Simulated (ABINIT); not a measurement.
# Optical-spectrum calculation, with input and output: TiAl (part 2 of 2)

TiAl (Pm-3m, 2 atoms in the cell); Kohn-Sham DFT of a periodic cell, PBEsol, PseudoDojo NC SR PBEsol v0.4.1 standard, no spin polarisation (ABINIT 10.8.3); cutoff 1034.03 eV, 12×12×12 k-mesh, fermi-dirac of 0.1 eV. The structure derives from a Materials Project entry.

Geometry of the input (Å; fractional positions):
```
3.1791  0.0000  0.0000
0.0000  3.1791  0.0000
0.0000  0.0000  3.1791
Ti 0.0000  0.0000  0.0000
Al 0.5000  0.5000  0.5000
```

## What the program printed, continued
```
--- !ResultsGS
iteration_state: {dtset: 1, }
comment   : Summary of ground state results
lattice_vectors:
- [  6.0075603,   0.0000000,   0.0000000, ]
- [  0.0000000,   6.0075603,   0.0000000, ]
- [  0.0000000,   0.0000000,   6.0075603, ]
lattice_lengths: [   6.00756,    6.00756,    6.00756, ]
lattice_angles: [ 90.000,  90.000,  90.000, ] # degrees, (23, 13, 12)
lattice_volume:   2.1681754E+02
convergence: {deltae:  1.748E-12, res2:  1.256E-13, residm:  3.521E-04, diffor: null, }
etotal    :  -6.16419732E+01
entropy   :   0.00000000E+00
fermie    :   3.46023405E-01
cartesian_stress_tensor: # hartree/bohr^3
- [  8.11650789E-05,   0.00000000E+00,   0.00000000E+00, ]
- [  0.00000000E+00,   8.11650789E-05,   0.00000000E+00, ]
- [  0.00000000E+00,   0.00000000E+00,   8.11650789E-05, ]
pressure_GPa:  -2.3880E+00
xred      :
- [  0.0000E+00,   0.0000E+00,   0.0000E+00, Ti]
- [  5.0000E-01,   5.0000E-01,   5.0000E-01, Al]
cartesian_forces: # hartree/bohr
- [ -0.00000000E+00,  -0.00000000E+00,  -0.00000000E+00, ]
- [ -0.00000000E+00,  -0.00000000E+00,  -0.00000000E+00, ]
force_length_stats: {min:   0.00000000E+00, max:   0.00000000E+00, mean:   0.00000000E+00, }
...

 Integrated electronic density in atomic spheres:
 ------------------------------------------------
 Atom  Sphere_radius  Integrated_density
    1        2.00000          9.52590659
    2        2.00000          0.92212168
================================================================================

 ----iterations are completed or convergence reached----

 Mean square residual over all n,k,spin=   32.713E-07; max=  35.213E-05
 reduced coordinates (array xred) for    2 atoms
       0.000000000000      0.000000000000      0.000000000000
       0.500000000000      0.500000000000      0.500000000000
 rms dE/dt=  0.0000E+00; max dE/dt=  0.0000E+00; dE/dt below (all hartree)
    1       0.000000000000      0.000000000000      0.000000000000
    2       0.000000000000      0.000000000000      0.000000000000

 cartesian coordinates (angstrom) at end:
    1      0.00000000000000     0.00000000000000     0.00000000000000
    2      1.58953199893294     1.58953199893294     1.58953199893294

 cartesian forces (hartree/bohr) at end:
    1     -0.00000000000000    -0.00000000000000    -0.00000000000000
    2     -0.00000000000000    -0.00000000000000    -0.00000000000000
 frms,max,avg= 0.0000000E+00 0.0000000E+00   0.000E+00  0.000E+00  0.000E+00 h/b

 cartesian forces (eV/Angstrom) at end:
    1     -0.00000000000000    -0.00000000000000    -0.00000000000000
    2     -0.00000000000000    -0.00000000000000    -0.00000000000000
 frms,max,avg= 0.0000000E+00 0.0000000E+00   0.000E+00  0.000E+00  0.000E+00 e/A
 length scales=  1.000000000000  1.000000000000  1.000000000000 bohr
              =  0.529177210544  0.529177210544  0.529177210544 angstroms
 Fermi (or HOMO) energy (hartree) =   0.34602   Average Vxc (hartree)=  -0.40669
 Eigenvalues (hartree) for nkpt=  56  k points:
 kpt#   1, nband= 12, wtk=  0.00463, kpt=  0.0417  0.0417  0.0417 (reduced coord)
  -1.73569   -0.86533   -0.86531   -0.86531    0.00866    0.29348    0.29348    0.40646
   0.40950    0.40950    0.50774    0.50823
      occupation numbers for kpt#   1
   2.00000    2.00000    2.00000    2.00000    2.00000    2.00000    2.00000    0.00000
   0.00000    0.00000    0.00000    0.00000
 prteigrs : prtvol=0 or 1, do not print more k-points.

--- !EnergyTerms
iteration_state     : {dtset: 1, }
comment             : Components of total free energy in Hartree
kinetic             :  2.44509861948206E+01
hartree             :  1.57894537778479E+01
xc                  : -9.75770394318120E+00
Ewald energy        : -4.09355778584705E+01
psp_core            :  1.06916820047656E+00
local_psp           : -5.30825470523248E+01
non_local_psp       :  8.27041567622004E-01
internal            : -6.16391791132094E+01
'-kT*entropy'       : -2.79408749855349E-03
total_energy        : -6.16419732007080E+01
total_energy_eV     : -1.67736354172887E+03
band_energy         : -7.04631555447755E+00
...

 Cartesian components of stress tensor (hartree/bohr^3)
  sigma(1 1)=  8.11650789E-05  sigma(3 2)=  0.00000000E+00
  sigma(2 2)=  8.11650789E-05  sigma(3 1)=  0.00000000E+00
  sigma(3 3)=  8.11650789E-05  sigma(2 1)=  0.00000000E+00

-Cartesian components of stress tensor (GPa)         [Pressure= -2.3880E+00 GPa]
- sigma(1 1)=  2.38795907E+00  sigma(3 2)=  0.00000000E+00
- sigma(2 2)=  2.38795907E+00  sigma(3 1)=  0.00000000E+00
- sigma(3 3)=  2.38795907E+00  sigma(2 1)=  0.00000000E+00

================================================================================
== DATASET  2 ==================================================================

--- !DatasetInfo
iteration_state: {dtset: 2, }
dimensions: {natom: 2, nkpt: 56, mband: 20, nsppol: 1, nspinor: 1, nspden: 1, mpw: 2451, }
cutoff_energies: {ecut:  38.0, pawecutdg:  -1.0, }
electrons: {nelect:   1.50000000E+01, charge:   0.00000000E+00, occopt:   3.00000000E+00, tsmear:   3.67493222E-03, }
meta: {optdriver: 0, ionmov: 0, optcell: 0, iscf: -3, paral_kgb: 0, }
...

 mkfilename : getden/=0, take file _DEN from output of DATASET   1.

 Real(R)+Recip(G) space primitive vectors, cartesian coordinates (Bohr,Bohr^-1):
 R(1)=  6.0075603  0.0000000  0.0000000  G(1)=  0.1664569  0.0000000  0.0000000
 R(2)=  0.0000000  6.0075603  0.0000000  G(2)=  0.0000000  0.1664569  0.0000000
 R(3)=  0.0000000  0.0000000  6.0075603  G(3)=  0.0000000  0.0000000  0.1664569
 Unit cell volume ucvol=  2.1681754E+02 bohr^3
 Angles (23,13,12)=  9.00000000E+01  9.00000000E+01  9.00000000E+01 degrees

 getcut: wavevector=  0.0000  0.0000  0.0000  ngfft=  36  36  36
         ecut(hartree)=     38.000   => boxcut(ratio)=   2.15947
--------------------------------------------------------------------------------

================================================================================

--- !BeginCycle
iteration_state: {dtset: 2, }
solver: {iscf: -3, nstep: 120, nline: 4, wfoptalg: 0, }
tolerances: {tolwfr: 1.00E-12, }
...

     iter   Etot(hartree)      deltaE(h)  residm     vres2
 Non-SCF case, kpt    1 (  0.04167  0.04167  0.04167), residuals and eigenvalues=
  2.21E-13  2.90E-13  3.15E-13  1.98E-13  3.67E-13  9.00E-13  2.20E-13  3.46E-13
  7.86E-13  3.20E-13  9.48E-13  2.73E-13  9.63E-13  5.13E-13  8.65E-13  9.73E-13
  6.43E-08  8.03E-08  3.70E-06  4.27E-05
 -1.7357E+00 -8.6533E-01 -8.6531E-01 -8.6531E-01  8.6616E-03  2.9348E-01
  2.9348E-01  4.0646E-01  4.0950E-01  4.0950E-01  5.0774E-01  5.0774E-01
  5.0988E-01  6.7689E-01  6.7689E-01  7.8875E-01  9.6813E-01  9.6813E-01
  9.8132E-01  1.0194E+00
 prteigrs : prtvol=0 or 1, do not print more k-points.

--- !ResultsGS
iteration_state: {dtset: 2, }
comment   : Summary of ground state results
lattice_vectors:
- [  6.0075603,   0.0000000,   0.0000000, ]
- [  0.0000000,   6.0075603,   0.0000000, ]
- [  0.0000000,   0.0000000,   6.0075603, ]
lattice_lengths: [   6.00756,    6.00756,    6.00756, ]
lattice_angles: [ 90.000,  90.000,  90.000, ] # degrees, (23, 13, 12)
lattice_volume:   2.1681754E+02
convergence: {deltae:  0.000E+00, res2:  0.000E+00, residm:  9.979E-13, diffor:  0.000E+00, }
etotal    :  -6.16419732E+01
entropy   :   0.00000000E+00
fermie    :   3.46023408E-01
cartesian_stress_tensor: null
pressure_GPa: null
xred      :
- [  0.0000E+00,   0.0000E+00,   0.0000E+00, Ti]
- [  5.0000E-01,   5.0000E-01,   5.0000E-01, Al]
cartesian_forces: null
force_length_stats: {min: null, max: null, mean: null, }
...

 Integrated electronic density in atomic spheres:
 ------------------------------------------------
 Atom  Sphere_radius  Integrated_density
    1        2.00000          9.52590652
    2        2.00000          0.92212168
================================================================================

 ----iterations are completed or convergence reached----

 Mean square residual over all n,k,spin=   51.042E-14; max=  99.785E-14
 reduced coordinates (array xred) for    2 atoms
       0.000000000000      0.000000000000      0.000000000000
       0.500000000000      0.500000000000      0.500000000000

 cartesian coordinates (angstrom) at end:
    1      0.00000000000000     0.00000000000000     0.00000000000000
    2      1.58953199893294     1.58953199893294     1.58953199893294
 length scales=  1.000000000000  1.000000000000  1.000000000000 bohr
              =  0.529177210544  0.529177210544  0.529177210544 angstroms
 Eigenvalues (hartree) for nkpt=  56  k points:
 kpt#   1, nband= 20, wtk=  0.00463, kpt=  0.0417  0.0417  0.0417 (reduced coord)
  -1.73569   -0.86533   -0.86531   -0.86531    0.00866    0.29348    0.29348    0.40646
   0.40950    0.40950    0.50774    0.50774    0.50988    0.67689    0.67689    0.78875
   0.96813    0.96813    0.98132    1.01938
      occupation numbers for kpt#   1
   2.00000    2.00000    2.00000    2.00000    2.00000    2.00000    2.00000    0.00000
   0.00000    0.00000    0.00000    0.00000    0.00000    0.00000    0.00000    0.00000
   0.00000    0.00000    0.00000    0.00000
 prteigrs : prtvol=0 or 1, do not print more k-points.

--- !EnergyTerms
iteration_state     : {dtset: 2, }
comment             : Components of total free energy in Hartree
kinetic             :  2.44509851619622E+01
hartree             :  1.57894537778479E+01
xc                  : -9.75770394318120E+00
Ewald energy        : -4.09355778584705E+01
psp_core            :  1.06916820047656E+00
local_psp           : -5.30825470523248E+01
non_local_psp       :  8.27041917893966E-01
internal            : -6.16391797957959E+01
'-kT*entropy'       : -2.79408746775831E-03
total_energy        : -6.16419738832636E+01
...

--- !EnergyTermsDC
iteration_state     : {dtset: 2, }
comment             : '"Double-counting" decomposition of free energy'
band_energy         : -7.04631548204115E+00
Ewald energy        : -4.09355778584705E+01
psp_core            :  1.06916820047656E+00
xc_dc               : -1.47264539732047E+01
internal            : -6.16391791132398E+01
'-kT*entropy'       : -2.79408746775831E-03
total_energy_dc     : -6.16419732007075E+01
...

================================================================================
== DATASET  3 ==================================================================

--- !DatasetInfo
iteration_state: {dtset: 3, }
dimensions: {natom: 2, nkpt: 56, mband: 16, nsppol: 1, nspinor: 1, nspden: 1, mpw: 2451, }
cutoff_energies: {ecut:  38.0, pawecutdg:  -1.0, }
electrons: {nelect:   1.50000000E+01, charge:   0.00000000E+00, occopt:   3.00000000E+00, tsmear:   3.67493222E-03, }
meta: {optdriver: 8, wfk_task: 7, }
...

 mkfilename : getwfk/=0, take file _WFK from output of DATASET   2.

--------------------------------------------------------------------------------

 Computation of velocity matrix elements (DDK)

 Parameters extracted from the Abinit header:
    ecut:     38.0
    nkpt:    1728
    mband:   20
    nsppol:  1
    nspinor: 1
    useylm:  0
    inclvkb: 2
    bmin: 1, bmax: 20
    Computing diagonal and off-diagonal matrix elements
    Between band index bmin: 1, bmax: 20

== END DATASET(S) ==============================================================
================================================================================

 -outvars: echo values of variables after computation  --------
            acell      1.0000000000E+00  1.0000000000E+00  1.0000000000E+00 Bohr
           etotal1    -6.1641973201E+01
           etotal2    -6.1641973201E+01
           etotal3     0.0000000000E+00
            fcart1    -0.0000000000E+00 -0.0000000000E+00 -0.0000000000E+00
                      -0.0000000000E+00 -0.0000000000E+00 -0.0000000000E+00
            fcart3     0.0000000000E+00  0.0000000000E+00  0.0000000000E+00
                       0.0000000000E+00  0.0000000000E+00  0.0000000000E+00
            rprim      6.0075602927E+00  0.0000000000E+00  0.0000000000E+00
                       0.0000000000E+00  6.0075602927E+00  0.0000000000E+00
                       0.0000000000E+00  0.0000000000E+00  6.0075602927E+00
           strten1     8.1165078911E-05  8.1165078911E-05  8.1165078911E-05
                       0.0000000000E+00  0.0000000000E+00  0.0000000000E+00
           strten3     0.0000000000E+00  0.0000000000E+00  0.0000000000E+00
                       0.0000000000E+00  0.0000000000E+00  0.0000000000E+00
           xangst      0.0000000000E+00  0.0000000000E+00  0.0000000000E+00
                       1.5895319989E+00  1.5895319989E+00  1.5895319989E+00
             xred      0.0000000000E+00  0.0000000000E+00  0.0000000000E+00
                       5.0000000000E-01  5.0000000000E-01  5.0000000000E-01
 Calculation completed.
```

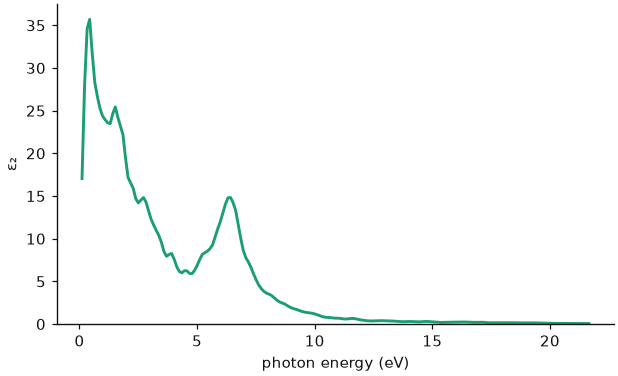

Fig. 1: Imaginary part of the dielectric function (first component that the program prints). The highest peak, 35.7, lies at 0.43 eV.

## Results in brief

| quantity | value |
| --- | --- |
| outcome | converged |
| space group (tolerance 0.01 Å) | Pm-3m (221) |
| electrons treated | 15 |
| free energy | −1677.3635 eV |
| Fermi energy | 9.416 eV |
| pressure | −2.39 GPa |
| largest force (length of the vector) | under 0.001 eV/Å |

## Remarks

Points of doubt noted for this run: no intraband term.

Hardware: one thread of Arm Neoverse V1. The host was shared with other jobs.
